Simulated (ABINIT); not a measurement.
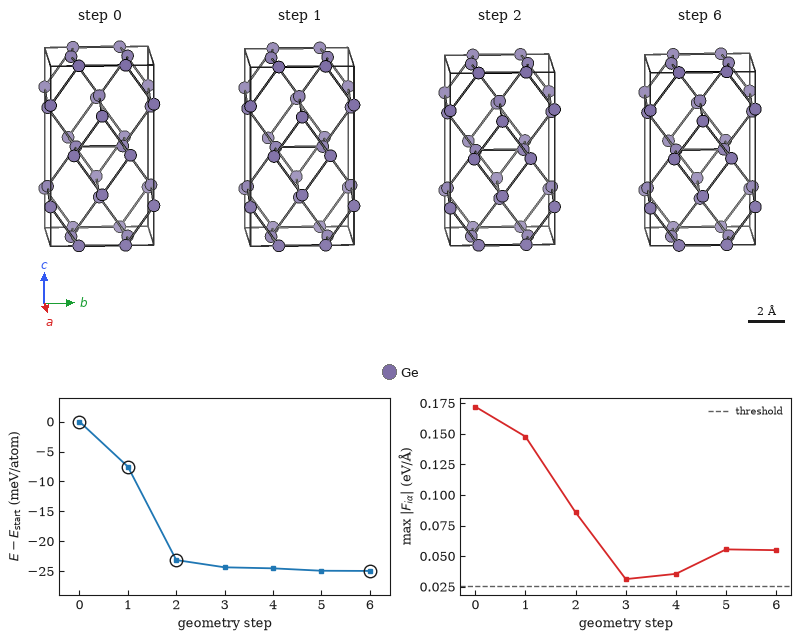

Frames of a relaxation of a crystal of Ge (set up in Fmmm), marked on the history of the run. The picture is a ball-and-stick view of the conventional cell (4 times the calculation's cell), seen from a free direction. Lengths and directions refer to the drawn axes.

The run lets cell and atoms move.

Method: ABINIT 10.8.3, Kohn-Sham DFT of a periodic cell, PBEsol, JTH PAW PBE v2.0.

Input file:
```
# Pseudopotentials
pp_dirpath "./"
pseudos "Ge.GGA_PBE-JTH.xml"

# Structure
acell 3*1.0
rprim
     0.0000000000     5.4532582669     9.6672057953
     4.9709189016     0.0000000000     9.6672057953
     4.9709189016     5.4532582669     0.0000000000
ntypat 1
znucl 32
natom 4
typat 1 1 1 1
xcart
     4.9709189016     7.9234751966     9.6672057953
     4.9709189016     2.9830413371     9.6672057953
     4.9709189016     5.4532582669     4.2174732035
     4.9709189016     5.4532582669    15.1169383872
chkprim 0
chksymtnons 0
tolsym 1.0e-6

# Plane-wave basis
ecut 598.650497 eV
pawecutdg 44.0
pawxcdev 0
pawovlp -1

# k points
kptopt 1
ngkpt 4 4 4
nshiftk 1
shiftk 0.0 0.0 0.0

# Exchange and correlation
ixc -116133

# Bands and occupations
nband 34
occopt 3
tsmear 0.05 eV

# SCF cycle
nstep 100
tolvrs 1.0e-9

# Output
iomode 3
prtwf 0
prtden 0
prteig 0
prtebands 0
enunit 1

# Relaxation
ionmov 2
ntime 60
tolmxf 0.0005
optcell 2
dilatmx 1.08
ecutsm 0.5
```

Command:
```bash
abinit run.abi > log 2>&1
```

Question: Describe the path.

Answer: The run was cut off at its time limit before it had confirmed the relaxation, so the last structure need not be the relaxed one. The energy falls by 25.0 meV per atom in 6 geometry steps. The largest force component goes from 0.17 to 0.055 eV/Å. Pressure: −3.46 GPa at the start and −0.10 GPa at the end. The largest moves relative to the cell, 0.008 Å, are those of Ge atoms. Cell: a 5.261 → 5.140 Å (−2.3 %), b 5.771 → 5.859 Å (+1.5 %), c 10.231 → 9.831 Å (−3.9 %). Volume −4.7 %. Among the contacts that change: Ge–Ge 2.734 → 2.667 Å, Ge–Ge 2.710 → 2.649 Å, Ge–Ge 2.644 → 2.583 Å, Ge–Ge 2.614 → 2.666 Å. Among the angles between lasting bonds that change: Ge–Ge–Ge 109.5° → 106.5°, Ge–Ge–Ge 70.5° → 73.5°. The space group stays Fmmm (No. 69). From step 0 to 1: volume −1.1 %, energy −7.5 meV per atom. From step 1 to 2: volume −5.5 %, energy −15.6 meV per atom. From step 2 to 6: volume +1.9 %, energy −1.8 meV per atom.

Timing: the PBEsol cell relaxation behind this (4 atoms in its input) was stopped at its time limit after 35 min of wall time on one thread of Arm Neoverse V2. The host was shared with other jobs.
